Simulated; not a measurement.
## Electronic structure of Al3Ga4P8 (cell charge −1, with a compensating background) (cell with a defect) in real space

The calculation's input:

```
crystal:
  lattice:
    - [3.8960751437, 3.8960751437, -5.5019999419]
    - [-3.8960751437, 3.8960751437, 5.5019999419]
    - [3.8960751437, -3.8960751437, 5.5019999419]
  atoms:
    - { symbol: Al, position: [0.5, 0.0, 0.0] }
    - { symbol: Al, position: [0.0, 0.0033745435, 0.5033745435] }
    - { symbol: Al, position: [0.0, 0.4966254565, -0.0033745435] }
    - { symbol: Ga, position: [0.0, 0.0044385337, -0.0044385337] }
    - { symbol: Ga, position: [0.0, 0.4955614663, 0.5044385337] }
    - { symbol: Ga, position: [0.4911229327, 0.4955614663, -0.0044385337] }
    - { symbol: Ga, position: [0.5088770673, 0.0044385337, 0.5044385337] }
    - { symbol: P, position: [0.7435425182, 0.3793492009, 0.6228917191] }
    - { symbol: P, position: [0.7508851181, 0.8750019408, 0.125887059] }
    - { symbol: P, position: [0.2491148819, 0.8750019408, 0.6241168227] }
    - { symbol: P, position: [0.2564574818, 0.3793492009, 0.1358066827] }
    - { symbol: P, position: [0.2564574818, 0.3771082809, 0.6206507991] }
    - { symbol: P, position: [0.2491148819, 0.874112941, 0.1249980592] }
    - { symbol: P, position: [0.7435425182, 0.8641933173, 0.6206507991] }
    - { symbol: P, position: [0.7508851181, 0.3758831773, 0.1249980592] }
  host:
    lattice:
      - [3.8960751437, 0.0, 0.0]
      - [0.0, 3.8960751437, 0.0]
      - [0.0, 0.0, 5.5019999419]
    atoms:
      - { symbol: Al, position: [0.5, 0.5, 0.5] }
      - { symbol: Ga, position: [0.0, 0.0, 0.0] }
      - { symbol: P, position: [0.0, 0.5, 0.2511565534] }
      - { symbol: P, position: [0.5, 0.0, 0.7488434466] }
total_charge: -1
basis:
  ecutwfc: 420
  xc_grid: 2
kpoints:
  mp_grid: { grid: [4, 4, 4], shift: [0.5, 0.5, 0.5] }
hamiltonian:
  xc: pbe
scf:
  occupations: { method: gaussian, width: 0.01 }
output:
  forces: true
  stress: false
  eigenvalues: true
  charged_corrections:
    defect_position: [0.5, 0.5, 0.5]
    epsilon: [[11.5754, 0.0, 0.0], [0.0, 11.5754, 0.0], [0.0, 0.0, 11.6347]]
  write_density: true
  write_potential: true
  elf: true
  volumetric_format: npy
relax:
  adjacent_minimum: "off"
  f_tol: 0.025
  max_steps: 45
```

Command:

```sh
dft run input.yaml --threads 4 --pin off --max-ram 10240MiB --backend cpu --events-out ev --progress --plain --runs-dir out
```

The fields are those of the run's last geometry, not of the input's.

Theory: DFT PBE, scalar-relativistic, plane waves, PAW.

Core electrons are frozen (PAW), and the valence fields are smoothed inside the atomic spheres.

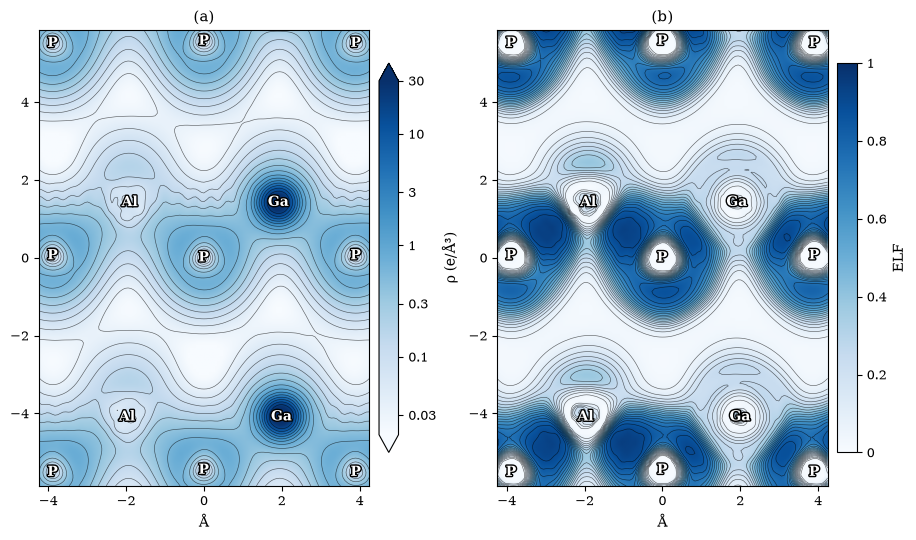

Figure 1. (a) valence electron density; (b) ELF on the (011) plane of the calculation cell.

Q: Describe what can be read from this map.

A: The plane passes through Al, Ga and P nuclei.
Al–P (2.38 Å): ρ at the midpoint is about 0.51 e/Å³; the ELF peaks at about 0.95 between the atoms.
Ga–P (2.39 Å): the density is about 0.52 e/Å³ at the midpoint; the ELF peaks at about 0.90 in the valence shell of P, 0.8 Å from its nucleus, and is about 0.75 at the midpoint.
Between the atoms the lowest density in this plane is 0.02 e/Å³.

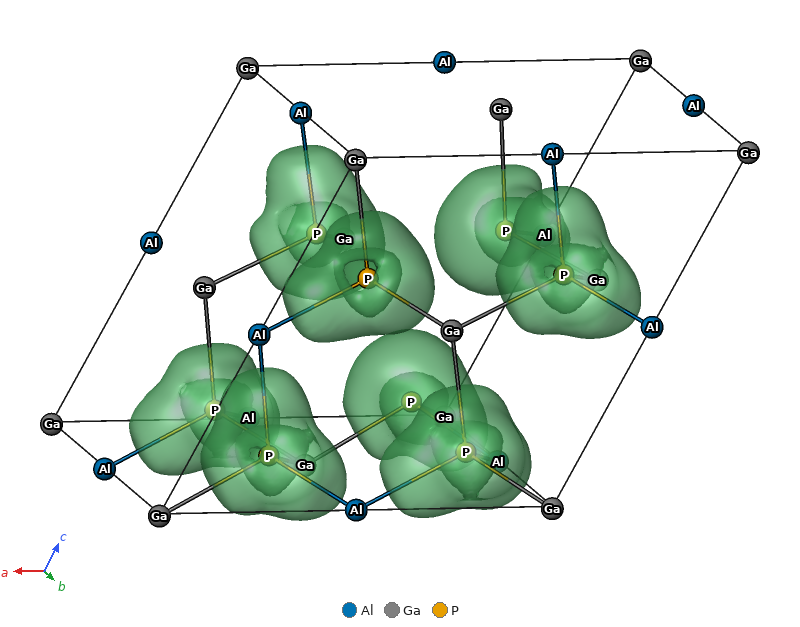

Figure 2. Isosurface of the electron localisation function at 0.7 (green), seen at an oblique angle. Only the valence region is drawn (cores and ρ < 0.01 e/Å³ removed). Sticks mark near contacts.

Q: What do the ELF domains correspond to?

A: The ELF exceeds this value in eight regions on P in which the atom's valence shell and bonds are merged, counted in one cell of 15 atoms. Regions shared between cells count once.

Q: Does the calculation give a band gap?

A: It has no gap at the Fermi level in this calculation.

Run time: the PBE relaxation behind this (15 atoms in its input) took 12 s (wall time) on 4 threads of Intel Xeon at 2.6 GHz (Ice Lake), with a peak memory of 0.91 GiB. The machine was shared, and the program was a development build.
